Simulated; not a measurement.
## B₁₈N₁₉: molecular dynamics (part 4 of 4)

B₁₈N₁₉ (defect cell, 37 atoms in the cell); DFT r2SCAN-D3(BJ), scalar-relativistic, plane waves, PAW, PAW set soft_1, spin-polarised; cutoff 500 eV, 2×2×1 k-mesh, Fermi–Dirac smearing of 0.02 eV, collinear spins. The structure derives from a Materials Project entry. It belongs to a series of runs on one base structure; here: dynamics from the start.

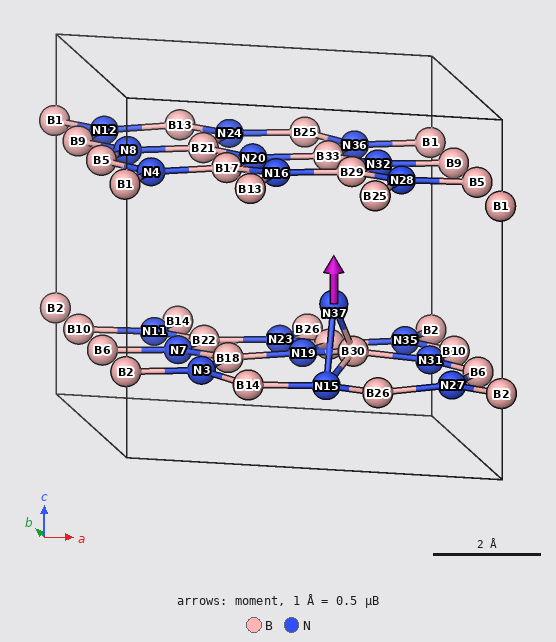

Magnetic moments of the sites as pink arrows (ball-and-stick view of the cell of the calculation, seen slightly off an axis; atoms are numbered from 1 in the order of the input); small moments hardly show. The run is collinear, so the axis drawn is arbitrary. Site moments: N37 (0.47 μB). They are counted near the atoms and needn't add up to the moment of the cell.

**Results in brief**

- outcome: finished
- mean temperature over the second half: 658 K
- trajectory: 50 steps, 50 fs
- ensemble: nvt_langevin
- temperature in the input: 1200.0 K
- time step: 1 fs
- electrons treated: 149
- potential energy (free energy of the electrons) (last step): −10171.4223 eV
- Fermi energy (last step): 5.764 eV
- net moment of the cell (last step): 1.00 μB
- integrated absolute moment (last step): 1.16 μB
- largest force (length of the vector) (last step): 6.376 eV/Å
- wall time: 28 min (CPU time 1.9 h)
- peak memory: 1.9 GiB

**Notes**

Notes on the run: the dispersion correction has no parameters fitted for this combination and takes those fitted for r2SCAN with other terms. The k-point mesh may be coarse for a cell of this size, so the results may not be converged. So short a trajectory is not equilibrated. The logged temperature at the start can lie below the typed one, since it is counted over all degrees of freedom. The mean temperature stays far from the 1200 K of the thermostat over the second half: the run isn't equilibrated.

Hardware: 4 threads of Arm Neoverse V1. The host was shared, and the program was a development build.
